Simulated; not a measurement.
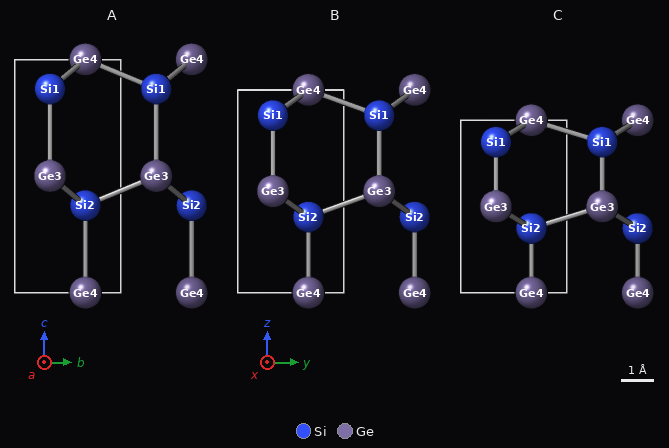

A scan of solid SiGe (P6_3mc): the cell is strained along z alone, with the atoms kept at their fractional coordinates. x, y and z are the Cartesian axes of the input. The picture is a ball-and-stick view of the cell of the calculation, repeated 2 × 2 × 1 with one cell outlined, seen along the a axis.

All numbers below come from an electronic-structure code, DFT r2SCAN, scalar-relativistic, plane waves, PAW. Set-up: plane-wave cutoff 500 eV; k-point mesh 12 × 12 × 4; occupations gaussian; smearing width 0.05 eV; no spin polarisation. Energies (free energies at the smearing named) are counted from the relaxed crystal.

### Rank the frames from lowest to highest energy.

Lowest first: B (the strain 0.00, 0 meV/atom), A (the strain 0.15, 222 meV/atom), C (the strain −0.15, 564 meV/atom). Over the whole scan: the lowest computed point lies at the strain 0.00 (0 meV/atom). The distortion keeps the space group P6_3mc. At the strain −0.15 the cell of the drawing goes c 6.454 → 5.486 Å. The band gap on the mesh, 0.66 eV in the reference, closes at −0.15, 0.1125, 0.15.

Cost: 6 of the runs behind this (r2SCAN single point; inputs of 4 atoms) needed 26 to 44 s of wall time each (median 39 s), on one thread of Intel Xeon at 2.5 GHz (Skylake/Cascade Lake). The hosts were shared with other jobs. The program was a development build.
